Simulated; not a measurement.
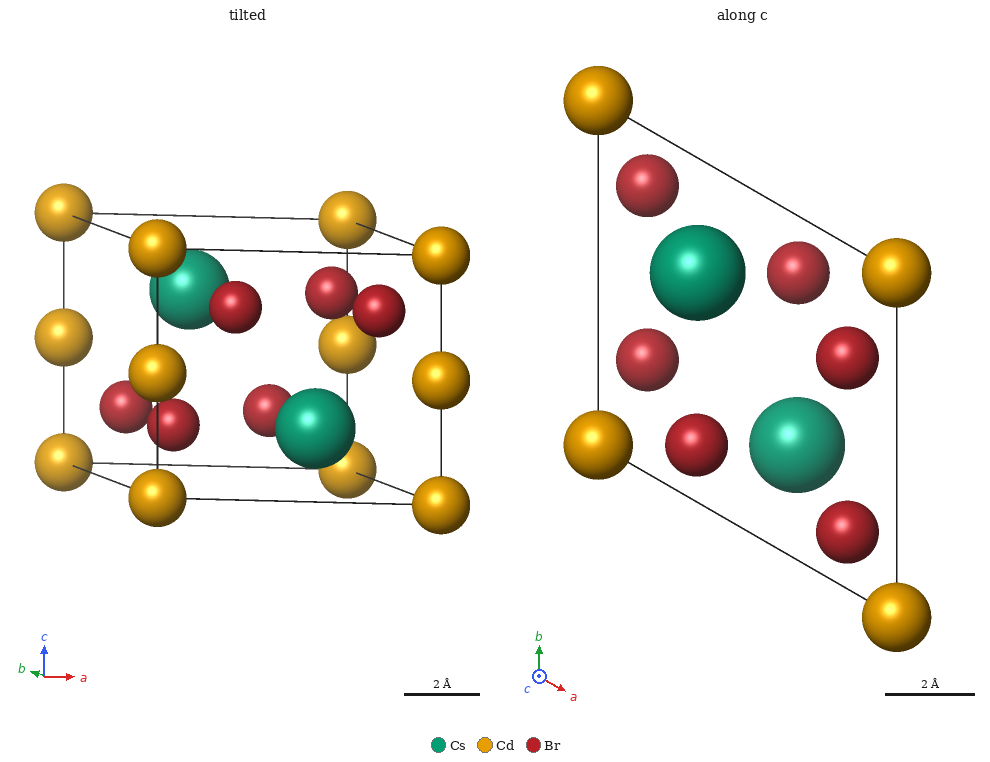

An orthographic spheres-only view of the structure, slightly off an axis and along the c axis. The conventional unit cell is drawn as a box.

CsCdBr3, space group P6_3/mmc (No. 194), a = 7.766 Å, b = 7.766 Å, c = 6.764 Å, α = 90.00°, β = 90.00°, γ = 120.00°. The structure was taken from a structure as deposited in the Crystallography Open Database. Earlier steps of the study may have refined or changed the cell and positions. It was run through an electronic-structure code as a DFT input.

This one geometry was computed with an electronic-structure code (DFT, plane waves, PAW) at six levels of theory: PBE with spin-orbit coupling, dielectric-dependent PBE0 (fraction 1/eps_inf of PBE), PBE0, PBE, r2SCAN and HSE06. It was relaxed beforehand with r2SCAN.

Q: How does the band gap change with the level of theory?

A: PBE with spin-orbit coupling: a gap of 2.84 eV, direct; PBE: a gap of 2.97 eV, direct; r2SCAN: a gap of 3.60 eV, direct; HSE06: a gap of 4.14 eV, direct; PBE0: a gap of 4.83 eV, direct; dielectric-dependent PBE0 (fraction 1/eps_inf of PBE): a gap of 5.18 eV, direct.

Q: Collect the results in a table.

A:
| level | cutoff (eV) | k-mesh of the run's cell | gap (eV) | pressure (GPa) |
| --- | --- | --- | --- | --- |
| PBE with spin-orbit coupling | 420 | 6×6×6 | 2.84 | 1.0 |
| dielectric-dependent PBE0 (fraction 1/eps_inf of PBE) | 420 | 3×3×3 | 5.18 | 0.1 |
| PBE0 | 420 | 3×3×3 | 4.83 | 0.2 |
| PBE | 420 | 6×6×6 | 2.97 | 1.0 |
| r2SCAN | 500 | 6×6×6 | 3.60 | 0.0 |
| HSE06 | 420 | 3×3×3 | 4.14 | 0.3 |

Gaps are taken on the k-mesh or band path of each run.

Time and hardware: 6 timed runs behind this (inputs of 10 atoms) took 12 s to 3.6 min of wall time each (median 85 s), on 4 threads of Intel Xeon 6975P-C (Granite Rapids). For example: PBE band structure, 12 s; r2SCAN single point, 14 s; PBE0 single point, 1.8 min; HSE06 single point, 1.8 min. Launch command: `dft run input.yaml --threads 4 --pin off --max-ram 7372MiB --backend cpu --events-out ev --progress --plain --runs-dir out`. This isn't a like-for-like benchmark. The hosts were shared, and the program was a development build.
